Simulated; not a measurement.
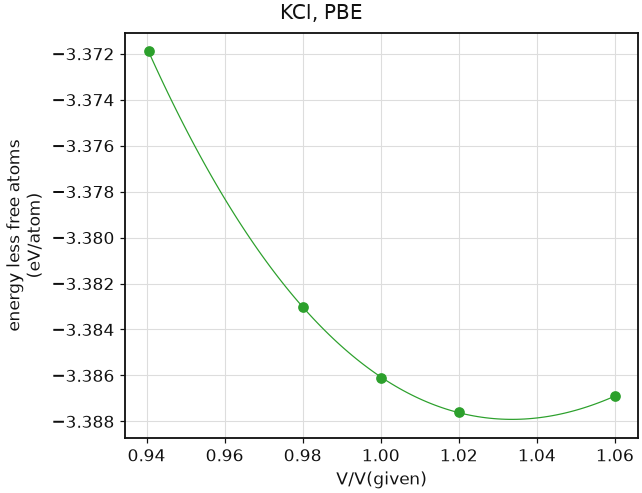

Computed with an electronic-structure code: periodic Kohn-Sham DFT of a crystal at fixed atoms, scaled to the stated factor times the given cell, energy less spherical unpolarised free atoms. Level: PBE.

- method: all-electron LAPW
- relativity: scalar
- k mesh: 7×7×7
- occupations: Fermi–Dirac
- smearing width: 0.03 eV
- basis error target: 0.5 (meV/atom)
- nucleus: Gaussian

Cell as given: a = 4.463 Å, b = 4.463 Å, c = 4.463 Å, α = 60.00°, β = 60.00°, γ = 60.00°; 2 atoms.

Figure. Energy less free atoms against V/V(given) for KCl, space group Fm-3m (No. 225).

V(given) is 31.44 Å³/atom.

A third-order Birch–Murnaghan fit gives V0 = 32.49 Å³/atom, B0 = 16.1 GPa and B′ = 4.9. The energy less free atoms is −3.3719 eV/atom at V/V(given) 0.941 and −3.3869 eV/atom at 1.060; the lowest computed point is at V/V(given) 1.020 (−3.3876 eV/atom).

One of the inputs:
```
crystal:
  lattice:
    - [0.0, 3.1561, 3.1561]
    - [3.1561, 0.0, 3.1561]
    - [3.1561, 3.1561, 0.0]
  atoms:
    - { symbol: K, position: [0.0, 0.0, 0.0] }
    - { symbol: Cl, position: [0.5, 0.5, 0.5] }
kpoints:
  mp_grid: { grid: [7, 7, 7] }
  band_path:
    path:
      - [0.0, 0.0, 0.0]
      - [0.5, 0.0, 0.5]
      - [0.625, 0.25, 0.625]
      - [0.375, 0.375, 0.75]
      - [0.0, 0.0, 0.0]
      - [0.5, 0.5, 0.5]
      - [0.5, 0.25, 0.75]
      - [0.5, 0.0, 0.5]
    npoints: 14
scf:
  occupations: { method: fermi_dirac, width: 0.03 }
hamiltonian:
  xc: pbe
  pseudopotentials: { kind: all_electron, lapw: { basis_error: 0.0005 } }
output:
  forces: true
  stress: true
  eigenvalues: true
  populations: true
  dos: { projected: true, de: 0.2, e_range: [-14, 8] }
```

Run as:
```bash
dft run input.yaml --threads 1 --pin off --max-ram 2048MiB --backend cpu --events-out ev --progress --plain --runs-dir out
```

Timing: 5 timed runs behind this (inputs of 2 atoms) took 3.4 to 11 s of wall time each (median 4.5 s), on one thread of Intel Xeon Platinum 8488C (Sapphire Rapids). The hosts were shared, and the program was a development build.
